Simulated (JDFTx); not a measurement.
**Li3Sb: geometry relaxation (part 1 of 2)**

System: Li3Sb (Fm-3m, 4 atoms in the cell).
Method: Kohn-Sham DFT of a periodic cell, LDA, PseudoDojo-SR-LDA-0.4.1-standard, no spin polarisation (JDFTx 1.7.0 (patched build)).

The structure derives from a Materials Project entry.

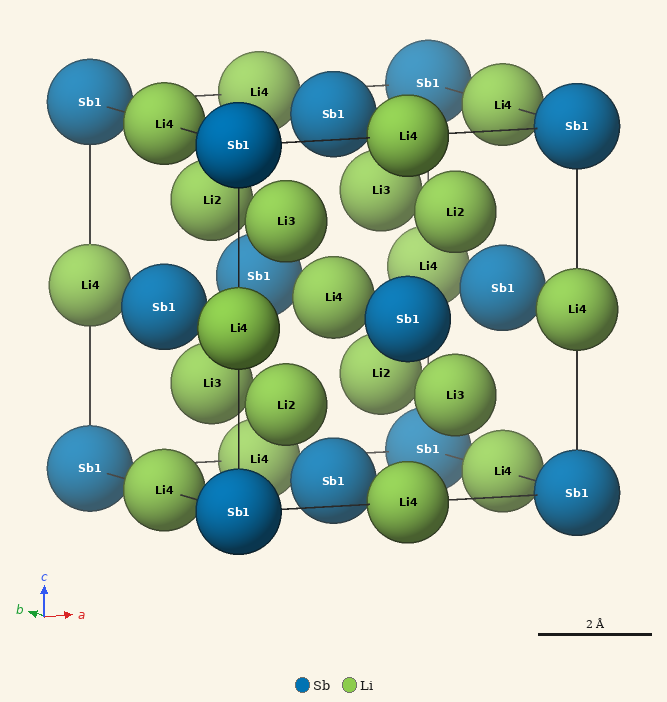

**Figure 1.** The input geometry (spheres-only view of the cell 4 times as large as that of the calculation, set on its symmetry axes, seen slightly off an axis; atoms are numbered from 1 in the order of the input).

## Input
```
include Li3Sb.lattice
coords-type Lattice
include Li3Sb.ionpos

ion-species pseudo/Sb.upf
ion-species pseudo/Li.upf
elec-cutoff 42 336
elec-ex-corr lda-PW
kpoint-folding 7 7 7
elec-smearing Fermi 0.0018374661
elec-n-bands 18
electronic-SCF nIterations 100 energyDiffThreshold 1e-09
electronic-minimize nIterations 30 energyDiffThreshold 1e-7
forces-output-coords Cartesian
lattice-minimize nIterations 40 energyDiffThreshold 1e-6

dump-name run.$VAR
dump End Ecomponents EigStats BandEigs Kpoints Forces Stress ElecDensity Dtot KEdensity
```

## File Li3Sb.lattice
```
lattice \
    0.0000000000     6.1840556777     6.1840556777 \
    6.1840556777     0.0000000000     6.1840556777 \
    6.1840556777     6.1840556777     0.0000000000
```

## File Li3Sb.ionpos
```
ion Sb     0.0000000000     0.0000000000     0.0000000000 1
ion Li     0.2500000000     0.2500000000     0.2500000000 1
ion Li     0.7500000000     0.7500000000     0.7500000000 1
ion Li     0.5000000000     0.5000000000     0.5000000000 1
```

Run on 1 thread of Arm Neoverse V2, 24 GiB of memory available, shared host.

Launch command:
```bash
jdftx -c 1 -i Li3Sb.in -o Li3Sb.out
```

## Output
```
*************** JDFTx 1.7.0 (patched build) ***************

Input parsed successfully to the following command list (including defaults):
[... the input with its defaults ...]

---------- Setting up symmetries ----------

Found 48 point-group symmetries of the bravais lattice
Found 48 space-group symmetries with basis
Applied RMS atom displacement 0 bohrs to make symmetries exact.

---------- Initializing the Grid ----------
R =
[            0      6.18406      6.18406  ]
[      6.18406            0      6.18406  ]
[      6.18406      6.18406            0  ]
unit cell volume = 472.988
G =
[  -0.508015   0.508015   0.508015  ]
[   0.508015  -0.508015   0.508015  ]
[   0.508015   0.508015  -0.508015  ]
Minimum fftbox size, Smin = [  76  76  76  ]
Chosen fftbox size, S = [  80  80  80  ]

---------- Initializing tighter grid for wavefunction operations ----------
R =
[            0      6.18406      6.18406  ]
[      6.18406            0      6.18406  ]
[      6.18406      6.18406            0  ]
unit cell volume = 472.988
G =
[  -0.508015   0.508015   0.508015  ]
[   0.508015  -0.508015   0.508015  ]
[   0.508015   0.508015  -0.508015  ]
Minimum fftbox size, Smin = [  52  52  52  ]
Chosen fftbox size, S = [  54  54  54  ]

---------- Exchange Correlation functional ----------
Initalized Slater LDA exchange.
Initalized Perdew-Wang LDA correlation.

---------- Setting up pseudopotentials ----------
Width of ionic core gaussian charges (only for fluid interactions / plotting) set to 0

Reading pseudopotential file 'pseudo/Sb.upf':
  'Sb' pseudopotential, 'SLA  PW   NOGX NOGC' functional
  Generated using ONCVPSP code by D. R. Hamann
  15 valence electrons, 3 orbitals, 6 projectors, 1001 radial grid points, with lMax = 2
    4D    l: 2   occupation: 10.0   eigenvalue: -1.233245
    5S    l: 0   occupation:  2.0   eigenvalue: -0.480876
    5P    l: 1   occupation:  3.0   eigenvalue: -0.183477
  Core radius for overlap checks: 2.05 bohrs.

Reading pseudopotential file 'pseudo/Li.upf':
  'Li' pseudopotential, 'SLA  PW   NOGX NOGC' functional
  Generated using ONCVPSP code by D. R. Hamann
  3 valence electrons, 2 orbitals, 4 projectors, 1001 radial grid points, with lMax = 1
    1S    l: 0   occupation:  2.0   eigenvalue: -1.878377
    2S    l: 0   occupation:  1.0   eigenvalue: -0.105608
  Core radius for overlap checks: 1.34 bohrs.

Initialized 2 species with 4 total atoms.

Folded 1 k-points by 7x7x7 to 343 k-points.

---------- Setting up k-points, bands, fillings ----------
Reduced to 20 k-points under symmetry.
Computing the number of bands and number of electrons
Calculating initial fillings.
nElectrons:  24.000000   nBands: 18   nStates: 20

----- Setting up reduced wavefunction bases (one per k-point) -----
average nbasis = 6150.843 , ideal nbasis = 6149.193

---------- Setting up ewald sum ----------
Optimum gaussian width for ewald sums = 2.502259 bohr.
Real space sum over 1331 unit cells with max indices [  5  5  5  ]
Reciprocal space sum over 3375 terms with max indices [  7  7  7  ]

---------- Allocating electronic variables ----------
Initializing wave functions:  linear combination of atomic orbitals
Note: number of bands (18) exceeds available atomic orbitals (15)
Sb pseudo-atom occupations:   s ( 2 )  p ( 3 )  d ( 10 )
Li pseudo-atom occupations:   s ( 2 1 )
	FillingsUpdate:  mu: +0.274691837  nElectrons: 24.000000
LCAOMinimize: Iter:   0  F: -101.7546197894304214  |grad|_K:  2.994e-03  alpha:  1.000e+00
	FillingsUpdate:  mu: +0.260615760  nElectrons: 24.000000
LCAOMinimize: Iter:   1  F: -101.7738614225512350  |grad|_K:  1.131e-04  alpha:  6.127e-01  linmin: -2.069e-01  cgtest:  8.587e-01
LCAOMinimize: Encountered beta<0, resetting CG.
[... 4 lines of inner loops ...]
LCAOMinimize: Encountered beta<0, resetting CG.
	FillingsUpdate:  mu: +0.260207387  nElectrons: 24.000000
LCAOMinimize: Iter:   4  F: -101.7738895967679724  |grad|_K:  8.662e-08  alpha:  6.935e-01  linmin: -6.372e-04  cgtest:  4.572e-03
LCAOMinimize: Converged (|Delta F|<1.000000e-06 for 2 iters).

--------- Lattice Minimization ---------

-------- Electronic minimization -----------
Will mix electronic density at each iteration.
	FillingsUpdate:  mu: +0.260207387  nElectrons: 24.000000
	FillingsUpdate:  mu: +0.231269802  nElectrons: 24.000000
SCF: Cycle:  0   F: -101.858515596190443   dF: -8.463e-02   |Residual|: 1.120e-01   |deigs|: 1.196e-01
	FillingsUpdate:  mu: +0.221952375  nElectrons: 24.000000
SCF: Cycle:  1   F: -101.890057870250288   dF: -3.154e-02   |Residual|: 4.515e-02   |deigs|: 3.539e-02
	FillingsUpdate:  mu: +0.216186876  nElectrons: 24.000000
SCF: Cycle:  2   F: -101.896040048323300   dF: -5.982e-03   |Residual|: 7.880e-03   |deigs|: 2.235e-02
	FillingsUpdate:  mu: +0.216383402  nElectrons: 24.000000
SCF: Cycle:  3   F: -101.896052470110675   dF: -1.242e-05   |Residual|: 1.637e-03   |deigs|: 2.367e-03
	FillingsUpdate:  mu: +0.216272857  nElectrons: 24.000000
SCF: Cycle:  4   F: -101.896056843803152   dF: -4.374e-06   |Residual|: 9.937e-04   |deigs|: 4.680e-04
	FillingsUpdate:  mu: +0.216262927  nElectrons: 24.000000
SCF: Cycle:  5   F: -101.896057514695784   dF: -6.709e-07   |Residual|: 2.535e-04   |deigs|: 2.533e-04
	FillingsUpdate:  mu: +0.216258187  nElectrons: 24.000000
SCF: Cycle:  6   F: -101.896057746102670   dF: -2.314e-07   |Residual|: 7.206e-05   |deigs|: 7.284e-05
	FillingsUpdate:  mu: +0.216256856  nElectrons: 24.000000
SCF: Cycle:  7   F: -101.896057849310509   dF: -1.032e-07   |Residual|: 2.719e-05   |deigs|: 3.820e-05
	FillingsUpdate:  mu: +0.216257753  nElectrons: 24.000000
SCF: Cycle:  8   F: -101.896057894657332   dF: -4.535e-08   |Residual|: 4.931e-06   |deigs|: 1.708e-05
	FillingsUpdate:  mu: +0.216258033  nElectrons: 24.000000
SCF: Cycle:  9   F: -101.896057921236249   dF: -2.658e-08   |Residual|: 9.370e-06   |deigs|: 3.066e-05
	FillingsUpdate:  mu: +0.216257869  nElectrons: 24.000000
SCF: Cycle: 10   F: -101.896057931368546   dF: -1.013e-08   |Residual|: 5.267e-06   |deigs|: 4.280e-05
	FillingsUpdate:  mu: +0.216257866  nElectrons: 24.000000
SCF: Cycle: 11   F: -101.896057939098910   dF: -7.730e-09   |Residual|: 2.973e-06   |deigs|: 1.702e-05
	FillingsUpdate:  mu: +0.216257865  nElectrons: 24.000000
SCF: Cycle: 12   F: -101.896057940985472   dF: -1.887e-09   |Residual|: 8.759e-07   |deigs|: 6.088e-06
	FillingsUpdate:  mu: +0.216257840  nElectrons: 24.000000
SCF: Cycle: 13   F: -101.896057942894672   dF: -1.909e-09   |Residual|: 8.595e-07   |deigs|: 2.368e-05
	FillingsUpdate:  mu: +0.216257838  nElectrons: 24.000000
SCF: Cycle: 14   F: -101.896057943420601   dF: -5.259e-10   |Residual|: 9.022e-07   |deigs|: 1.680e-05
	FillingsUpdate:  mu: +0.216257867  nElectrons: 24.000000
SCF: Cycle: 15   F: -101.896057943853663   dF: -4.331e-10   |Residual|: 1.251e-06   |deigs|: 1.383e-05
SCF: Converged (|Delta E|<1.000000e-09 for 2 iters).

Setting wave functions to eigenvectors of Hamiltonian
# Lattice vectors:
R =
[            0      6.18406      6.18406  ]
[      6.18406            0      6.18406  ]
[      6.18406      6.18406            0  ]
unit cell volume = 472.988

# Strain tensor in Cartesian coordinates:
[            0            0            0  ]
[            0            0            0  ]
[            0            0            0  ]

# Stress tensor in Cartesian coordinates [Eh/a0^3]:
[  8.26972e-05            0            0  ]
[            0  8.26972e-05            0  ]
[            0            0  8.26972e-05  ]

# Ionic positions in lattice coordinates:
ion Sb   0.000000000000000   0.000000000000000   0.000000000000000 1
ion Li   0.250000000000000   0.250000000000000   0.250000000000000 1
ion Li   0.750000000000000   0.750000000000000   0.750000000000000 1
ion Li   0.500000000000000   0.500000000000000   0.500000000000000 1

# Forces in Cartesian coordinates:
force Sb  -0.000000000000000  -0.000000000000000   0.000000000000000 1
force Li  -0.000000000000000   0.000000000000000   0.000000000000000 1
force Li   0.000000000000000   0.000000000000000  -0.000000000000000 1
force Li  -0.000000000000000   0.000000000000000   0.000000000000000 1

# Energy components:
   Eewald =      -58.4686910639275297
       EH =       30.1982829382276883
     Eloc =      -92.3390595875307980
      Enl =      -32.7577896865622975
      Exc =      -27.2143758898912793
 Exc_core =       10.2930021052269947
       KE =       68.3925735460280180
-------------------------------------
     Etot =     -101.8960576384291983
       TS =        0.0000003054244692
-------------------------------------
        F =     -101.8960579438536627

LatticeMinimize: Iter:   0  F: -101.896057943853663  |grad|_K:  8.695e-03

#--- Lowdin population analysis ---
# oxidation-state Sb -1.423
# oxidation-state Li +0.566 +0.566 +0.577

-------- Electronic minimization -----------
Will mix electronic density at each iteration.
	FillingsUpdate:  mu: +0.216257867  nElectrons: 24.000000
	FillingsUpdate:  mu: +0.216874303  nElectrons: 24.000000
SCF: Cycle:  0   F: -101.896132483236130   dF: -1.284e-05   |Residual|: 2.524e-04   |deigs|: 2.115e-05
	FillingsUpdate:  mu: +0.216893974  nElectrons: 24.000000
SCF: Cycle:  1   F: -101.896132616838997   dF: -1.336e-07   |Residual|: 1.175e-04   |deigs|: 7.753e-05
	FillingsUpdate:  mu: +0.216910885  nElectrons: 24.000000
SCF: Cycle:  2   F: -101.896132670049042   dF: -5.321e-08   |Residual|: 3.571e-05   |deigs|: 6.735e-05
	FillingsUpdate:  mu: +0.216908577  nElectrons: 24.000000
SCF: Cycle:  3   F: -101.896132673318689   dF: -3.270e-09   |Residual|: 1.850e-05   |deigs|: 1.067e-05
	FillingsUpdate:  mu: +0.216908964  nElectrons: 24.000000
SCF: Cycle:  4   F: -101.896132673370857   dF: -5.217e-11   |Residual|: 1.307e-05   |deigs|: 3.254e-06
	FillingsUpdate:  mu: +0.216907339  nElectrons: 24.000000
SCF: Cycle:  5   F: -101.896132673927596   dF: -5.567e-10   |Residual|: 4.084e-06   |deigs|: 1.915e-05
SCF: Converged (|Delta E|<1.000000e-09 for 2 iters).

Setting wave functions to eigenvectors of Hamiltonian
LatticeMinimize: 	Wolfe criterion not satisfied: alpha: 1  (E-E0)/|gdotd0|: -0.988383  gdotd/gdotd0: 0.977021 (taking cubic step)

-------- Electronic minimization -----------
Will mix electronic density at each iteration.
	FillingsUpdate:  mu: +0.216907339  nElectrons: 24.000000
	FillingsUpdate:  mu: +0.218145080  nElectrons: 24.000000
SCF: Cycle:  0   F: -101.896276043408264   dF: -5.176e-05   |Residual|: 5.055e-04   |deigs|: 7.692e-05
	FillingsUpdate:  mu: +0.218184358  nElectrons: 24.000000
SCF: Cycle:  1   F: -101.896276620840069   dF: -5.774e-07   |Residual|: 2.154e-04   |deigs|: 1.547e-04
	FillingsUpdate:  mu: +0.218213264  nElectrons: 24.000000
SCF: Cycle:  2   F: -101.896276763994095   dF: -1.432e-07   |Residual|: 4.216e-05   |deigs|: 1.162e-04
	FillingsUpdate:  mu: +0.218211778  nElectrons: 24.000000
SCF: Cycle:  3   F: -101.896276767725467   dF: -3.731e-09   |Residual|: 2.713e-05   |deigs|: 8.611e-06
	FillingsUpdate:  mu: +0.218211765  nElectrons: 24.000000
SCF: Cycle:  4   F: -101.896276768536737   dF: -8.113e-10   |Residual|: 7.647e-06   |deigs|: 5.800e-06
	FillingsUpdate:  mu: +0.218211033  nElectrons: 24.000000
SCF: Cycle:  5   F: -101.896276768916181   dF: -3.794e-10   |Residual|: 4.703e-06   |deigs|: 3.436e-06
SCF: Converged (|Delta E|<1.000000e-09 for 2 iters).

Setting wave functions to eigenvectors of Hamiltonian
LatticeMinimize: 	Wolfe criterion not satisfied: alpha: 3  (E-E0)/|gdotd0|: -2.89419  gdotd/gdotd0: 0.929237 (taking cubic step)

-------- Electronic minimization -----------
Will mix electronic density at each iteration.
	FillingsUpdate:  mu: +0.218211033  nElectrons: 24.000000
	FillingsUpdate:  mu: +0.220703878  nElectrons: 24.000000
SCF: Cycle:  0   F: -101.896540428509439   dF: -2.100e-04   |Residual|: 1.013e-03   |deigs|: 3.085e-04
	FillingsUpdate:  mu: +0.220782314  nElectrons: 24.000000
SCF: Cycle:  1   F: -101.896542715573347   dF: -2.287e-06   |Residual|: 4.309e-04   |deigs|: 3.096e-04
	FillingsUpdate:  mu: +0.220839953  nElectrons: 24.000000
SCF: Cycle:  2   F: -101.896543276307739   dF: -5.607e-07   |Residual|: 8.383e-05   |deigs|: 2.321e-04
	FillingsUpdate:  mu: +0.220837299  nElectrons: 24.000000
SCF: Cycle:  3   F: -101.896543290193534   dF: -1.389e-08   |Residual|: 5.512e-05   |deigs|: 1.581e-05
	FillingsUpdate:  mu: +0.220837102  nElectrons: 24.000000
SCF: Cycle:  4   F: -101.896543293617981   dF: -3.424e-09   |Residual|: 1.434e-05   |deigs|: 1.209e-05
	FillingsUpdate:  mu: +0.220835831  nElectrons: 24.000000
SCF: Cycle:  5   F: -101.896543294954384   dF: -1.336e-09   |Residual|: 9.654e-06   |deigs|: 6.015e-06
	FillingsUpdate:  mu: +0.220836433  nElectrons: 24.000000
SCF: Cycle:  6   F: -101.896543295610158   dF: -6.558e-10   |Residual|: 2.984e-06   |deigs|: 4.939e-06
	FillingsUpdate:  mu: +0.220836135  nElectrons: 24.000000
SCF: Cycle:  7   F: -101.896543295828593   dF: -2.184e-10   |Residual|: 1.944e-06   |deigs|: 1.595e-06
SCF: Converged (|Delta E|<1.000000e-09 for 2 iters).

Setting wave functions to eigenvectors of Hamiltonian
# Lattice vectors:
R =
[            0       6.1562       6.1562  ]
[       6.1562            0       6.1562  ]
[       6.1562       6.1562            0  ]
unit cell volume = 466.625

# Strain tensor in Cartesian coordinates:
[  -0.00450449            0            0  ]
[            0  -0.00450449            0  ]
[            0            0  -0.00450449  ]

# Stress tensor in Cartesian coordinates [Eh/a0^3]:
[  6.97169e-05            0            0  ]
[            0  6.97169e-05            0  ]
[            0            0  6.97169e-05  ]

# Ionic positions in lattice coordinates:
ion Sb  -0.000000000000000   0.000000000000000   0.000000000000000 1
ion Li   0.250000000000000   0.250000000000000   0.250000000000000 1
ion Li   0.750000000000000   0.750000000000000   0.750000000000000 1
ion Li   0.500000000000000   0.500000000000000   0.500000000000000 1

# Forces in Cartesian coordinates:
force Sb  -0.000000000000000   0.000000000000000  -0.000000000000000 1
force Li  -0.000000000000000  -0.000000000000000   0.000000000000000 1
force Li  -0.000000000000000  -0.000000000000000  -0.000000000000000 1
force Li   0.000000000000000  -0.000000000000000  -0.000000000000000 1

# Energy components:
   Eewald =      -58.7332546218364584
       EH =       30.0336871165508477
     Eloc =      -91.9170604756396301
      Enl =      -32.7556058434805735
      Exc =      -27.2211365000592345
 Exc_core =       10.2930021160819773
       KE =       68.4038251970898870
-------------------------------------
     Etot =     -101.8965430112931898
       TS =        0.0000002845353972
-------------------------------------
        F =     -101.8965432958285930

LatticeMinimize: Iter:   1  F: -101.896543295828593  |grad|_K:  7.232e-03  alpha:  7.000e+00  linmin: -1.000e+00

#--- Lowdin population analysis ---
# oxidation-state Sb -1.428
# oxidation-state Li +0.568 +0.568 +0.579
```
